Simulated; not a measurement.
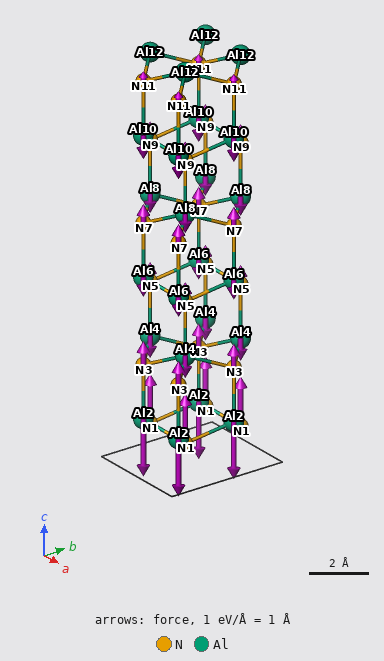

Starting geometry of a slab of composition AlN (cut from the P6_3mc phase) with the computed forces as purple arrows. Style: ball-and-stick. Shown: the 2 × 2 repeat of the cell, outlined in the plane, without the vacuum, slightly off an axis.

Case: (0 0 1) slab, atoms relaxed. The slab is the (0 0 1) face of AlN.

These are results of DFT PBEsol, scalar-relativistic, plane waves, PAW, not measurements. (plane-wave cutoff 420 eV; k-point mesh 9 × 9 × 1; occupations gaussian; smearing width 0.05 eV; no spin polarisation; dipole correction; atoms relaxed in a fixed cell; force threshold 0.02 eV/Å; at most 60 steps)

What follows when this structure is relaxed?

Answer. It isn't relaxed: the largest force vector, on Al2, is 2.02 eV/Å. The final displacements follow the starting forces only in part (cosine between the two patterns 0.52). The atom that moves furthest relative to the structure's centre is N1 (0.38 Å along the normal (+c)). By element the largest moves are N 0.38 Å, Al 0.20 Å. The lattice vectors keep their values. Among the contacts that change: Al2–N3 1.904 → 2.011 Å, Al10–N11 1.904 → 1.999 Å, Al4–N5 1.904 → 1.987 Å, Al6–N7 1.904 → 1.981 Å. Among the angles between lasting bonds that change: N1–Al2–N3 108.1° → 98.8°, Al2–N1–Al2 110.8° → 117.7°, N1–Al2–N1 110.8° → 117.7°. Over 7 geometry steps the energy falls by 0.433 eV per cell of the calculation. The largest force component goes from 2 to 0.0068 eV/Å. The run may lie on a higher electronic state than the lowest, so the end point isn't shown to be the ground-state structure.

Run time: the PBEsol relaxation behind this (12 atoms in its input) took 96 s of wall time on one thread of Intel Xeon 6975P-C (Granite Rapids), with a peak memory of 0.6 GiB. Command: `dft run input.yaml --threads 1 --pin off --max-ram 2560MiB --backend cpu --events-out ev --progress --plain --runs-dir out`. The host was shared with other jobs. The program was a development build.
